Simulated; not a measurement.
**SnS2 (P-3m1): cell relaxations under several functionals from a Python script**

Wanted for SnS2 (P-3m1): cell relaxations under several functionals.

Program: the Python package of the program. The levels of theory stand in the script. These are calculated values, not measurements.

### 1 Starting point

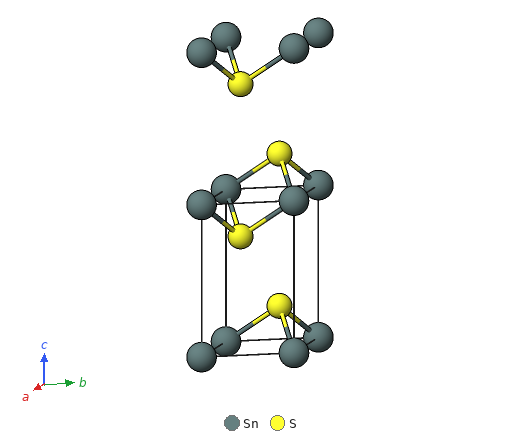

The structure that the script starts from, seen slightly off an axis (tin teal, sulfur yellow). 1×1×2 cells are drawn. Atoms on cell faces are repeated.

sns2.xyz, read by the script:

```xyz
3
Lattice="3.639 0.0 0.0 -1.8195 3.15146644 0.0 0.0 0.0 5.868" Properties=species:S:1:pos:R:3 pbc="T T T"
Sn    0.00000000    0.00000000    0.00000000
S    -0.00000000    2.10097763    1.46700000
S     1.81950000    1.05048881    4.40100000
```

### 2 Script

Contents of run_lattice.py:

```python
# -*- coding: utf-8 -*-
"""How the lattice of SnS2 depends on the functional."""

import dft as az
import numpy as np

def edges_and_angles(cell):
    cell = np.asarray(cell)
    a, b, c = np.linalg.norm(cell, axis=1)
    cosines = cell[1] @ cell[2] / (b * c), cell[0] @ cell[2] / (a * c), cell[0] @ cell[1] / (a * b)
    return (a, b, c, *np.degrees(np.arccos(cosines)))

xtal = az.Crystal.from_extxyz("sns2.xyz")

setup = (
    xtal.calculation()
    .kpoints(mesh=(6, 6, 4))
    .occupations(az.OccupationsMethod.FIXED)
    .relax(cell=True)
)

levels = [("lda", "none"), ("pbesol", "none"), ("r2scan", "rvv10"), ("pbe", "d3bj")]
print("level            a       b       c    alpha   beta  gamma  V/atom  steps")
for name, dispersion in levels:
    seen = []
    run = setup.functional(name, dispersion=dispersion).session().plan()
    outcome = run.execute(on_event=lambda e: seen.append(e) if e["event"] == "relax_step" else None)
    cell = outcome.lattice.cell_ang
    label = name if dispersion == "none" else f"{name}+{dispersion}"
    print("{:13s} {:7.4f} {:7.4f} {:7.4f} {:6.2f} {:6.2f} {:6.2f}".format(label, *edges_and_angles(cell)), f"{abs(np.linalg.det(cell)) / len(outcome.lattice.sites):7.3f} {len(seen):5d}")
```

### 3 The run

Started as:

```bash
$ python run_lattice.py
```

The program printed:

```text
level            a       b       c    alpha   beta  gamma  V/atom  steps
DeckWarning: basis.ecutwfc = 420 eV, auto-derived from the records' recommended cutoffs: set by Sn (normal level)
lda            3.6339  3.6339  5.7030  90.00  90.00 120.00  21.741     5
pbesol         3.6532  3.6532  6.0537  90.00  90.00 120.00  23.323     7
DeckWarning: basis.ecutwfc = 500 eV, auto-derived from the records' recommended cutoffs: set by Sn (their level for a meta-GGA)
r2scan+rvv10   3.6624  3.6624  5.9601  90.00  90.00 120.00  23.078     6
pbe+d3bj       3.6704  3.6704  5.8041  90.00  90.00 120.00  22.572     5
```

(Warnings from the package without file and line.)

Run time: 68 s. Hardware: 1 thread of Arm Neoverse V2, shared host; peak memory 0.66 GiB.

### 4 Run by run

The 4 runs, in the order started:

| run | functional | dispersion | energy (eV/atom) | final volume (Å³/atom) | pressure (GPa) | gap on the mesh (eV) | SCF cycles in all | CPU time (s) |
| --- | --- | --- | --- | --- | --- | --- | --- | --- |
| 1 | lda | none | -2539.9312 | 21.74 | -0.01 | 1.14 | 25 | 5.7 |
| 2 | pbesol | none | -2573.6088 | 23.32 | 0.01 | 1.49 | 34 | 8.5 |
| 3 | r2scan | rvv10 | -2616.2387 | 23.08 | 0.01 | 1.78 | 34 | 46 |
| 4 | pbe | d3bj | -2610.1314 | 22.57 | 0.03 | 1.32 | 27 | 6.3 |

Totals under unlike functionals or potentials can't be compared directly.

### 5 How the relaxation of run 1 went

The steps of the relaxation:

| step | energy from step 1 (eV/cell) | largest force component (eV/Å) | pressure (GPa) | volume (Å³) |
| --- | --- | --- | --- | --- |
| 1 | 0.0000 | 0.0031 | -0.66 | 67.30 |
| 2 | -0.0026 | 0.0867 | 0.21 | 65.08 |
| 3 | -0.0055 | 0.0012 | 0.07 | 65.42 |
| 4 | -0.0059 | 0.0006 | -0.01 | 65.22 |
| 5 | -0.0054 | 0.0010 | -0.01 | 65.22 |

Step 1 is the start. Step 5 repeats the geometry before it on a plane-wave basis chosen anew for that cell, so its energy need not be comparable with the rows above.

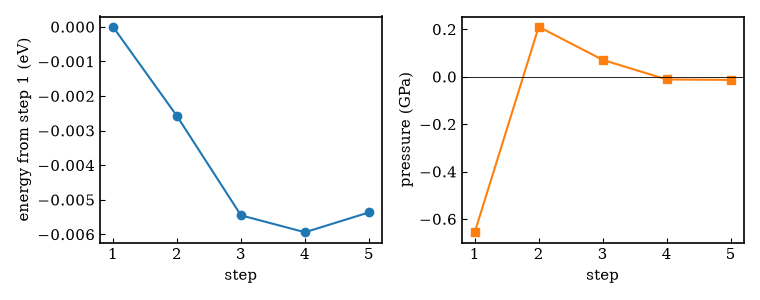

Energy and pressure along the relaxation.

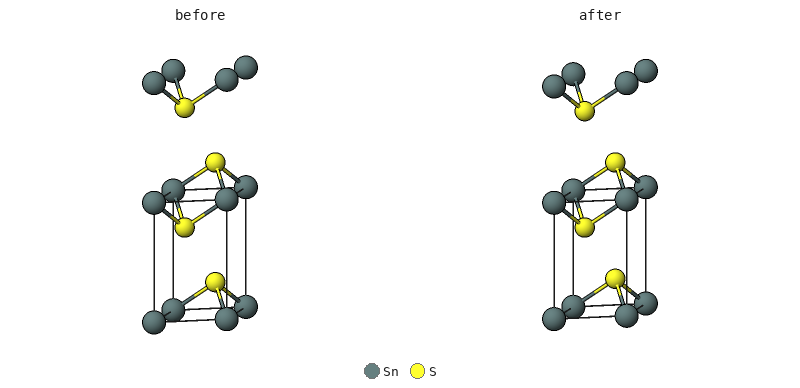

Before and after, at one scale.

|  | before | after | change |
| --- | --- | --- | --- |
| a (Å) | 3.639 | 3.634 | -0.1 % |
| b (Å) | 3.639 | 3.634 | -0.1 % |
| c (Å) | 5.868 | 5.703 | -2.8 % |
| volume (Å³/atom) | 22.43 | 21.74 | -3.1 % |
| shortest distance (Å) | 2.562 | 2.559 | -0.1 % |
| space group (0.01 Å) | P-3m1 | P-3m1 | same |

Forces and stress were held to the start's 12 operations: a distortion of lower symmetry was not tested.

### 6 How the relaxation of run 4 went

The steps of the relaxation:

| step | E - E(step 1) (eV/cell) | largest force component (eV/Å) | pressure (GPa) | volume (Å³) |
| --- | --- | --- | --- | --- |
| 1 | 0.0000 | 0.2554 | 1.84 | 67.30 |
| 2 | -0.0069 | 0.1900 | -0.81 | 68.03 |
| 3 | -0.0094 | 0.0327 | -0.27 | 68.37 |
| 4 | -0.0104 | 0.0026 | 0.03 | 67.72 |
| 5 | -0.0106 | 0.0025 | 0.03 | 67.72 |

Step 1 is the start. Step 5 repeats the geometry before it on a plane-wave basis chosen anew for that cell, so its energy need not be comparable with the rows above.

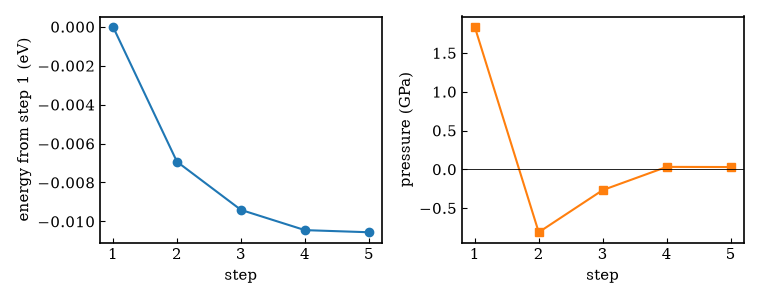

Energy and pressure along the relaxation.

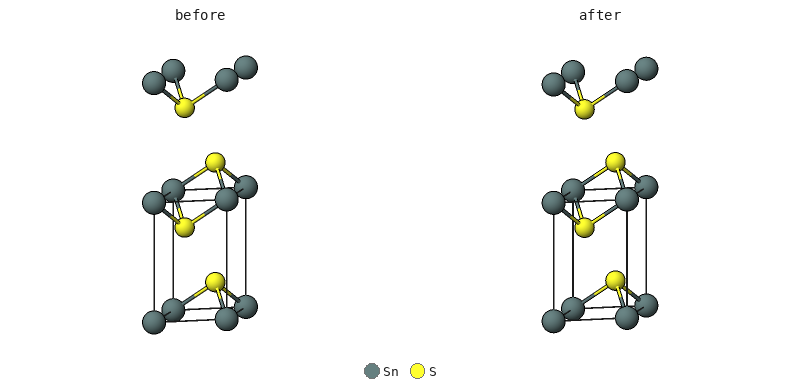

The structure before (left) and after (right) the relaxation, drawn at the same scale. The change is too small to see at this scale.

|  | before | after | change |
| --- | --- | --- | --- |
| a (Å) | 3.639 | 3.670 | +0.9 % |
| b (Å) | 3.639 | 3.670 | +0.9 % |
| c (Å) | 5.868 | 5.804 | -1.1 % |
| volume (Å³/atom) | 22.43 | 22.57 | +0.6 % |
| shortest distance (Å) | 2.562 | 2.583 | +0.8 % |
| space group (0.01 Å) | P-3m1 | P-3m1 | same |

Forces and stress were held to the start's 12 operations: a distortion of lower symmetry was not tested.

### 7 Summary of results

| quantity | value |
| --- | --- |
| runs compared | 4 |
| relaxed volume | 21.74 (lda) to 23.32 Å³/atom (pbesol) |
| gap on the mesh | 1.14 (lda) to 1.78 eV (r2scan) |

In words: From smallest to largest: LDA (21.74 Å³ an atom, -3.1 % against the start), PBE+D3BJ (22.57 Å³ an atom, +0.6 % against the start), r2SCAN+RVV10 (23.08 Å³ an atom, +2.9 % against the start) and PBEsol (23.32 Å³ an atom, +4.0 % against the start). The spread is 7.3 % in volume. In run 1, over 3 moves the cell shrank by 3.1 % in volume, and the space group stayed P-3m1. In run 4, over 3 moves the cell grew by 0.6 % in volume, and the space group stayed P-3m1.
